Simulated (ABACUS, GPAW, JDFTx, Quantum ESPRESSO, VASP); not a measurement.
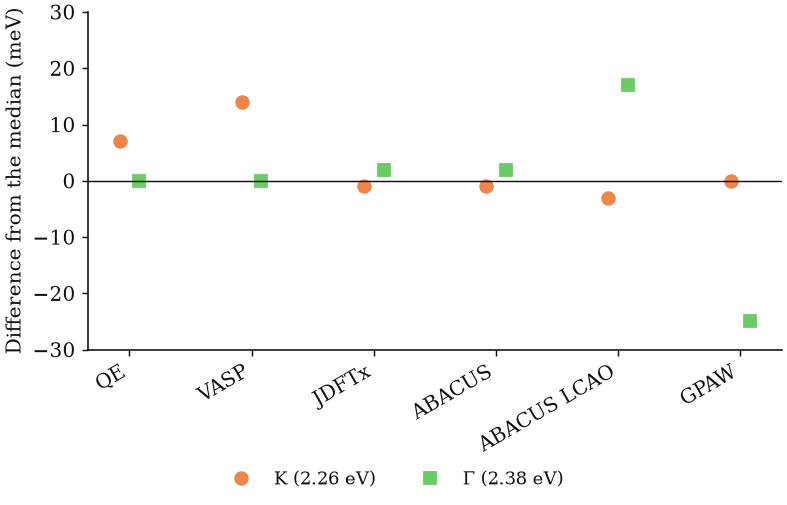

Direct gap at each named k point, for PtS₂, space group P1 (No. 1), 3 atoms in the cell, atoms moved at random, drawn with an rms of 0.05 Å; a = 3.54 Å, b = 3.54 Å, c = 5.04 Å, α = 90.00°, β = 90.00°, γ = 120.00°. Six runs by five programs used PBE (no spin polarisation, no spin-orbit coupling) on the same cell and 9×9×5 k mesh. The plot shows each result less the median of the plane-wave runs, which the legend gives. In reduced coordinates of the cell that was run, K is (0.333, 0.333, 0). The cell is at 10 GPa in Quantum ESPRESSO. The smallest gap over all k points computed is less than these values: 0.89 eV in Quantum ESPRESSO, from the valence top at a point off the named ones to the conduction bottom at K.

### How well do the programs agree?

The plane-wave programs (Quantum ESPRESSO, VASP, ABACUS, JDFTx and GPAW) agree within 28 meV at these points; their potentials differ as well, also in the shells treated as valence.

| program | kind | valence electrons | K (eV) | Γ (eV) |
| --- | --- | --- | --- | --- |
| Quantum ESPRESSO | plane waves | 28 | 2.269 | 2.380 |
| VASP | plane waves | 22 | 2.276 | 2.380 |
| JDFTx | plane waves | 30 | 2.261 | 2.382 |
| ABACUS | plane waves | 30 | 2.261 | 2.382 |
| ABACUS LCAO | local basis | 30 | 2.259 | 2.397 |
| GPAW | plane waves | 28 | 2.262 | 2.355 |

Settings. SSSP 1.3 efficiency PBE, 748 eV cutoff, Fermi-Dirac smearing of 0.05 eV (Quantum ESPRESSO). VASP PAW PBE potentials, release 64 (Pt, S), 520 eV cutoff, Fermi-Dirac smearing of 0.05 eV (VASP 6.6.1). PseudoDojo-SR-PBE-0.5-standard, 1143 eV cutoff, Fermi-Dirac smearing of 0.05 eV (JDFTx 1.7.0 (patched build)). PseudoDojo NC SR 0.4.1 PBE standard, 1143 eV cutoff, Fermi-Dirac smearing of 0.05 eV (ABACUS 3.10.1). PseudoDojo NC SR 0.4.1 PBE standard, DZP LCAO (the cutoffs set its grid) basis, Fermi-Dirac smearing of 0.05 eV (ABACUS). GPAW PAW data sets (gpaw-data 1.2.1), 600 eV cutoff, Fermi-Dirac smearing of 0.05 eV (GPAW 26.7.0).

Spin-orbit coupling is left out, which matters for Pt. LDA, GGA and most meta-GGA functionals understate gaps. ABACUS LCAO: the atomic orbitals were generated for these runs and aren't a published set. ABACUS LCAO: the basis of atomic orbitals isn't converged, which shifts gaps and empty levels.

Wall time with 3 atoms in the input: PBE single point in Quantum ESPRESSO, 2.7 min on one thread. Time covers all that its run computed. The hosts were shared with other jobs, which can slow a run. Quantum ESPRESSO was version 7.5.
